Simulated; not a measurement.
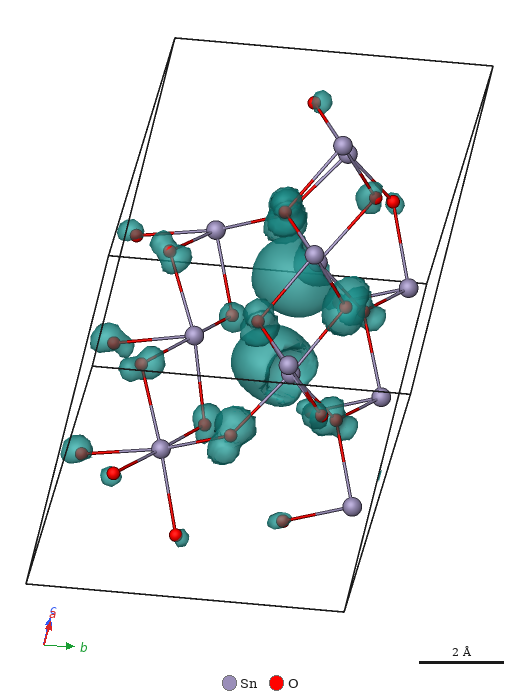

An oxygen vacancy in SnO2 (36-site supercell, relaxed). Density of the Kohn–Sham states between +1.29 and +1.76 eV from the Fermi level (set midway between the highest filled and lowest empty level), scaled to one electron: teal surface at 0.015 1/Å³, in the supercell (defect at the centre) seen at an oblique angle.

Host space group I4/m; k mesh 2×2×1, Gaussian smearing of 0.05 eV; spin-polarised. The host cell comes from a database of computed structures, not from a measurement. Periodic copies of the defect are only 7.8 Å apart, so its states may overlap. The defect started at one place with small seeded moments; other sites and spin states weren't tried.

Level of theory: DFT PBE, scalar-relativistic, plane waves, PAW.

Core electrons are frozen (PAW), so the fields are smoothed inside the atomic spheres.

Is this a localised defect state, and where does it sit?

Answer. The summed density of these states is partly localised: about 50 % of it stands above the even share that like atoms far from the site hold, and about 30 % lies on the three atoms within 2.1 Å of the site, out of 35. The largest shares are on two Sn atoms 2.1 Å from the site (25 % together), one O atom 2.6 Å from the site (under 10 %), one Sn atom 1.9 Å from the site (under 10 %) and two O atoms 3.3 Å from the site (10 % together). Shares are sums over atomic cells sized by the Bader volumes. Projected on a minimal set of atomic orbitals, a measure other than the cells, its character is Sn 5s (40 %), O 2p (35 %) and Sn 5p (15 %). The window holds 4 spin-orbitals, empty. The perfect supercell's gap on this k mesh is 1.8 eV (semilocal functionals narrow gaps, and a coarse mesh can miss the band edges).

Timing: 4 timed runs behind this (inputs of 35 to 36 atoms) took 6.2 s to 2.4 min of wall time each, on 4 threads of Intel Xeon Platinum 8259CL (Skylake/Cascade Lake). Launch command: `dft run input.yaml --threads 4 --pin off --max-ram 10240MiB --backend cpu --events-out ev --progress --plain --runs-dir out`. The machines were shared, and the program was a development build.
